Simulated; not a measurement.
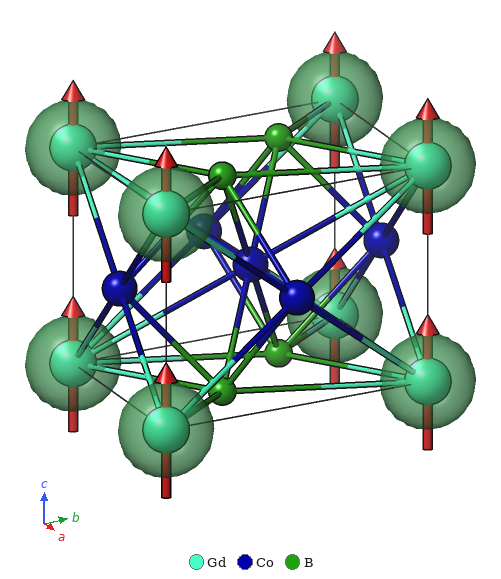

Figure 1: GdCo3B2. Isosurface of the size of the magnetisation density at 1.5 e/Å³ (green), with the spin moments of the magnetic sites as arrows; seen slightly off an axis.

Space group P6/mmm; started from the GdCo3B2 prototype.

These are results of DFT PBE, spin-orbit coupling, plane waves, PAW, not measurements.

```cif
data_structure
_symmetry_space_group_name_H-M 'P 1'
_symmetry_Int_Tables_number 1
_cell_length_a 5.0302
_cell_length_b 5.0302
_cell_length_c 3.0048
_cell_angle_alpha 90.000
_cell_angle_beta 90.000
_cell_angle_gamma 120.000
_cell_volume 65.84
loop_
_atom_site_label
_atom_site_type_symbol
_atom_site_fract_x
_atom_site_fract_y
_atom_site_fract_z
_atom_site_occupancy
Gd1 Gd 0.00000 0.00000 0.00000 1
Co1 Co 0.50000 0.00000 0.50000 1
Co2 Co 0.50000 0.50000 0.50000 1
Co3 Co 0.00000 0.50000 0.50000 1
B1 B 0.33333 0.66667 0.00000 1
B2 B 0.66667 0.33333 0.00000 1
```

> How are the spin moments arranged, and how large are they?

Spin moments: Gd 6.6 μB. There is one magnetic site in the cell, along [0 0 1] of the cell.

Time and hardware: the run behind this (6 atoms in its input, 3 SCF iterations) took 5 min (wall time) on 4 threads of Arm Neoverse V1, with a peak memory of 2 GiB. The host was shared, so the time is rough. The program was a development build.
